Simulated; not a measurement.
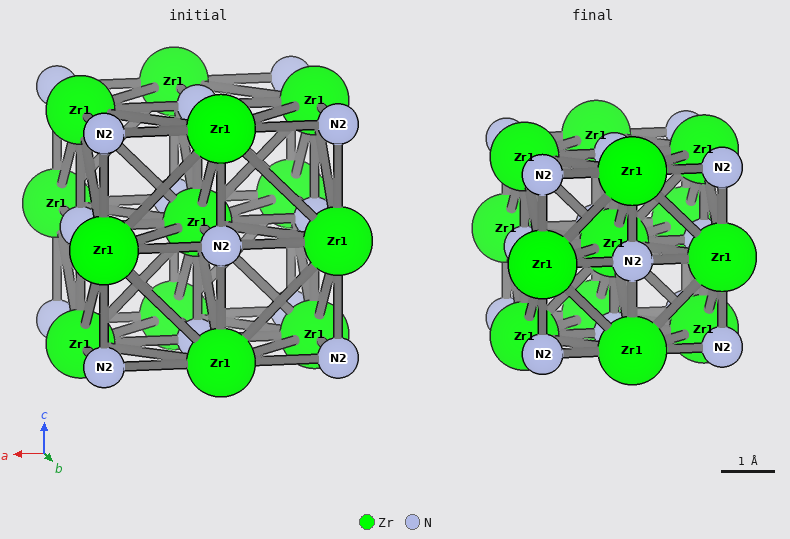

The structure of solid ZrN (set up in Fm-3m) (coarse preliminary run) before (left) and after (right) a relaxation, at one scale.

The picture is a ball-and-stick view of the conventional cell (4 times the calculation's cell), seen from a free direction. Lengths and directions refer to the drawn axes.

Case: as before, with the keys of group mixing set back to the reference's.

The calculation used DFT r2SCAN, scalar-relativistic, plane waves, norm-conserving potentials.

Input
```yaml
crystal:
  lattice:
    - [0.0, 2.2942655869, 2.2942655869]
    - [2.2942655869, 0.0, 2.2942655869]
    - [2.2942655869, 2.2942655869, 0.0]
  atoms:
    - { symbol: Zr, position: [0.5, 0.5, 0.5] }
    - { symbol: "N", position: [0.0, 0.0, 0.0] }
basis:
  ecutwfc: 60
  ecutrho_ratio: 8
kpoints:
  mp_grid: { kspacing: 0.95 }
hamiltonian:
  xc: r2scan
  pseudopotentials: { kind: nc }
scf:
  occupations: { method: tetrahedron_uncorrected }
  eigensolver: { real_solve: false }
  max_iter: 300
output:
  forces: true
  stress: true
  eigenvalues: true
relax:
  adjacent_minimum: "off"
  f_tol: 0.03
  max_steps: 10
  cell: { p_target: 20 }
```

Launched with:
```bash
dft run input.yaml --threads 1 --pin off --max-ram 1331MiB --backend cpu --events-out ev --progress --plain --runs-dir out
```

### What changed between the two?

The relaxation's steps had converged, but the run as a whole did not end as converged. No atom moves by more than 0.005 Å relative to the cell. The volume changes by −54.9 %, with a = b = c 4.589 → 3.520 Å (−23.3 %). Some distances before and after: Zr1–Zr1 3.245 → 2.489 Å, Zr1–N2 2.294 → 1.760 Å. The space group stays Fm-3m (No. 225). Over 7 geometry steps the energy falls by 30909 meV per atom. With the target pressure of 20 GPa, the enthalpy E + pV changes by −31736 meV per atom. All forces vanish by symmetry, so only the cell relaxes. Pressure: −956.25 GPa at the start and 19.98 GPa at the end.

Limits of the set-up: the cutoff lies below the recommended one.

Cost: the r2SCAN cell relaxation behind this (2 atoms in its input) lasted 3.7 s of wall time on one thread (processor not recorded). The program was a development build.
